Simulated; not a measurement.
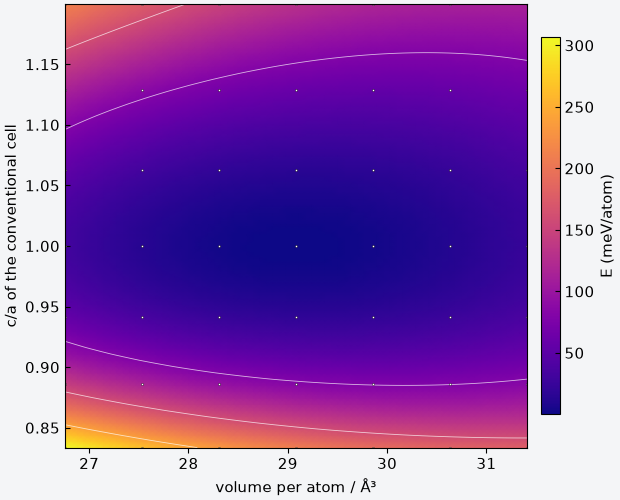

InSb (Fm-3m, No. 225; 2 atoms in the cell). The energy is mapped over volume and the cell's shape. Coordinates scanned: (1) volume per atom; (2) c/a of the conventional cell. Nothing is relaxed (symmetry fixes all fractional coordinates). The grid has 7 × 7 points. Points are written as (first, second). All energies are given in meV/atom relative to the lowest grid point. Level of theory: DFT PBE, scalar-relativistic, plane waves, PAW. Settings: cutoff 420 eV, k-mesh 14×14×14, gaussian smearing 0.15 eV, no spin polarisation.

In the figure: a smooth colour map with a few white contour lines, dots at the grid points. Between grid points the surface is interpolated.

The lowest grid point is at (29.08 Å³, 1.000). It is the only kind of minimum in the scanned range. The highest grid point, (26.75 Å³, 0.834), lies 306 meV/atom above the lowest. Round the minimum the two coordinates are nearly uncoupled.

The level of theory is changed to DFT PBEsol, scalar-relativistic, plane waves, PAW; with it change the cell, relaxed at the new level (first cell vector 4.269 Å, before 4.349 Å); the new grid has 7 × 7 points.

**How does the landscape change?**

The minimum (interpolated where it lies between grid points) moves from (29.08 Å³, 1.000) to (27.51 Å³, 1.000). The curvature at the minimum changes from about 0.02 to 0.025 eV/(Å³)² along volume per atom and from about 18 to 20 eV per unit squared along c/a of the conventional cell (per cell).

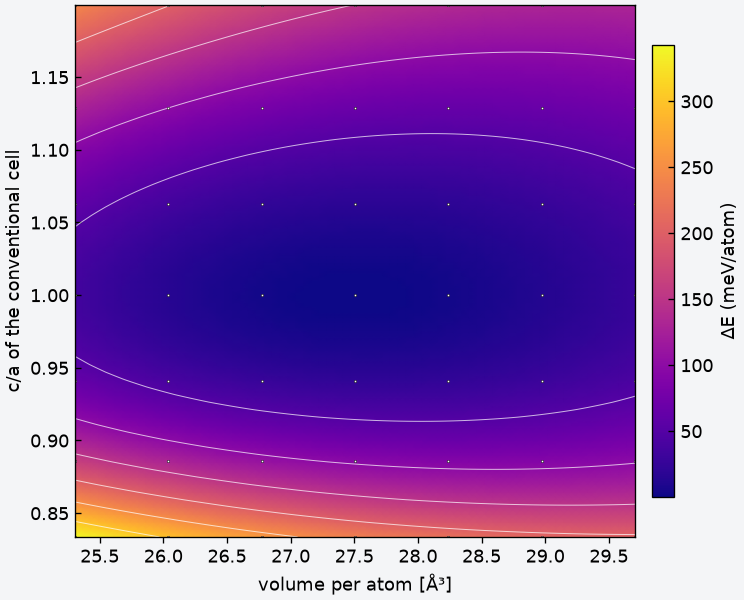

The map after the change, on a colour scale of its own. Drawn: a smooth colour map with a few white contour lines, dots at the grid points. Between grid points the surface is interpolated.

PAW datasets: the set soft_1.

Timing: of two timed runs behind this (inputs of 2 atoms), the shorter took 18 min of wall time and the longer 19 min, on one thread of Arm Neoverse N1. Launch command: `dft run input.yaml --threads 1 --pin off --max-ram 2048MiB --backend cpu --events-out ev --progress --plain --runs-dir out`. The hosts were shared, and the program was a development build.
